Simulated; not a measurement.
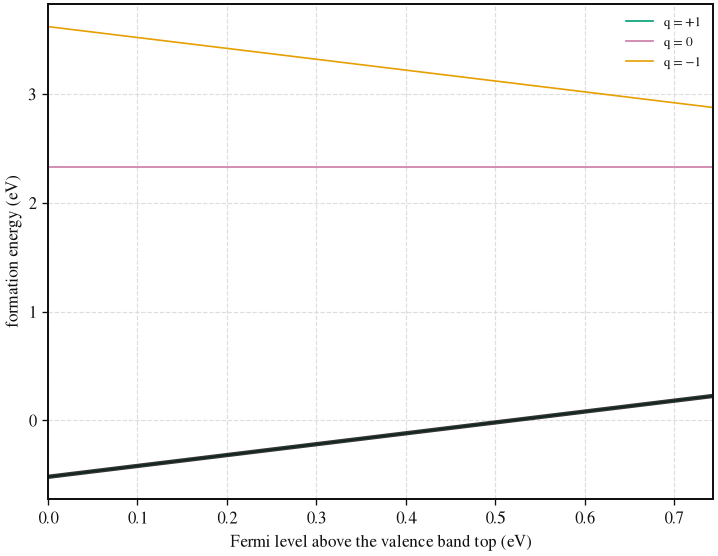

Caption: Formation energy of each charge state against the Fermi level for interstitial (added H) in ZnO. The thick line follows the lowest charge state; the axis spans the host's computed gap.

Of the charges run, +1 is the lowest at every Fermi level in the gap, so no transition level between them lies inside it. Of the charges run, the lowest is +1 at the valence band top, +1 at mid-gap and +1 at the conduction band bottom, 0.74 eV higher. With the Fermi level at mid-gap the formation energy is −0.1 eV against the elements' standard states.

Calculation: charge states of a point defect in a periodic supercell, each relaxed, energies over the elements' standard states with the Fermi level at the host's valence band top, point-charge and potential alignment terms added, no band filling term, levels over that top; plane waves with PAW datasets; energies extrapolated to zero smearing. Level: PBE, allowed.

host atoms in supercell 36; wave cutoff 420 eV; k mesh 2×2×2; occupations Gaussian; smearing width 0.01 eV; k shift (0.5, 0.5, 0.5) (mesh steps); start displacement 0.06 Å; defect kind interstitial; removed element none; added element H; defect place (0, 0, 0.4583) (fraction of the host cell vector); host gap 0.744 eV; static dielectric xx yy zz (10.55, 10.55, 11.59).

Cell as given: a = 3.279 Å, b = 3.279 Å, c = 5.293 Å, α = 90.00°, β = 90.00°, γ = 120.00°; 4 atoms.

Caveats: charged cell in a neutralising background; coarse k mesh; random start near the defect, other minima possible; small supercell.

Wall time of the runs: PBE single point (36 atoms), 4.3 s on 4 threads of Intel Xeon 6975P-C (Granite Rapids); PBE relaxation (3 runs, 37 atoms), 93 s to 6.8 min each on 4 threads of AMD EPYC 7R43 (Zen 3). Launch command: `dft run input.yaml --threads 4 --pin off --max-ram 10240MiB --backend cpu --events-out ev --progress --plain --runs-dir out`. Each time covers all that its run computed. The machines were shared with other jobs. The program was a development build.
